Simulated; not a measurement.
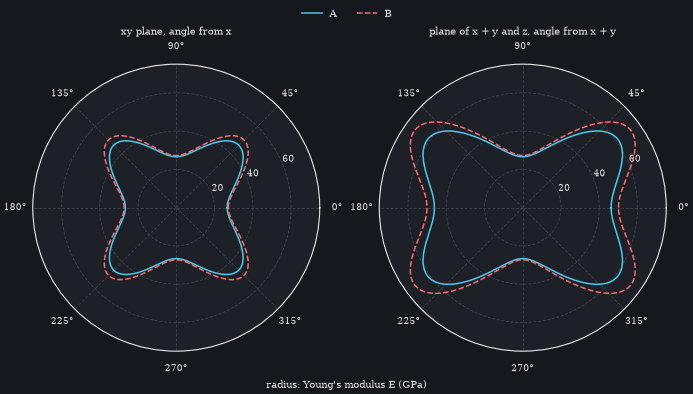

The figure compares two calculations of the directional Young's modulus. The first is for SrTl, space group Pm-3m (No. 221).

Structure:
```xyz
2
Lattice="4.0237 0.0000 0.0000 0.0000 4.0237 0.0000 0.0000 0.0000 4.0237" Properties=species:S:1:pos:R:3 pbc="T T T"
Sr    0.0000    0.0000    0.0000
Tl    2.0119    2.0119    2.0119
```

How it was computed, with an electronic-structure code: elastic stress-strain coefficients at zero temperature from small strains of the given cell, Voigt order xx yy zz yz xz xy, Cartesian axes of the cell vectors; plane waves with PAW datasets, Γ-centred k mesh. Level: PBEsol, no spin polarisation.

- wave cutoff: 420 eV
- k mesh: 10×10×10
- occupations: Fermi–Dirac
- smearing width: 0.15 eV
- ions: relaxed
- strain amplitude: 0.005

In the second, the level changes from PBEsol to LDA, and the cell is that level's own (30.94 against 32.57 Å³/atom).

Question: Which of A and B is the second calculation, and what did the change do?

Answer: B. The bulk modulus rises from 29.6 to 34.5 GPa (+17 %), the shear modulus rises from 17.8 to 19.2 GPa (+7.9 %), the least Young's modulus over all directions rises from 26.6 to 27.2 GPa (+2.3 %) and the largest rises from 61.2 to 69.4 GPa (+13 %).

For both, limits of the calculation: metal sensitive to the k mesh.

Wall times with 2 atoms in the input: LDA elastic-constant run, 56 s on one thread of Arm Neoverse V2; PBEsol elastic-constant run, 76 s on one thread of Arm Neoverse V1. Launch command: `dft run input.yaml --threads 1 --pin off --max-ram 3072MiB --backend cpu --events-out ev --progress --plain --runs-dir out`. This isn't a like-for-like benchmark. The hosts were shared with other jobs. The program was a development build.
